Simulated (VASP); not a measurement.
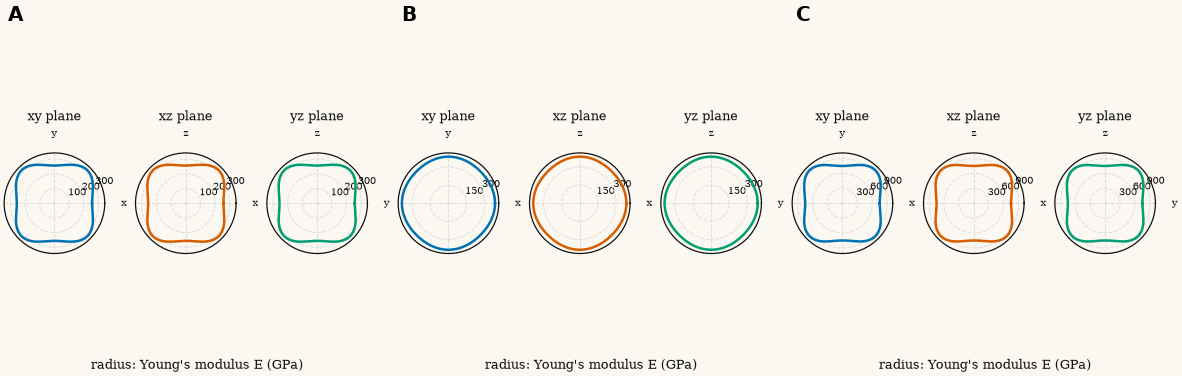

Each panel shows the Young's modulus as a function of direction in the xy, xz and yz planes for one of these solids: BAs, F-43m (No. 216), 13.3 Å³/atom; BN, F-43m (No. 216), 5.7 Å³/atom; W, Im-3m (No. 229), 15.5 Å³/atom.

Method: plane-wave DFT, no spin polarisation; elastic constants in Voigt order on the axes of the given cell (VASP 6.6.1). Level: LDA.

### Which panel belongs to which solid?

A is BAs (E along x, y, z: 256, 256, 256 GPa); B is W (E along x, y, z: 386, 386, 386 GPa); C is BN (E along x, y, z: 749, 749, 749 GPa).

Time and hardware: 3 timed runs behind this took 3.1 to 14 min of wall time each, on one MPI rank of various AMD EPYC and Intel Xeon processors. The hosts were shared with other jobs, which can slow a run.
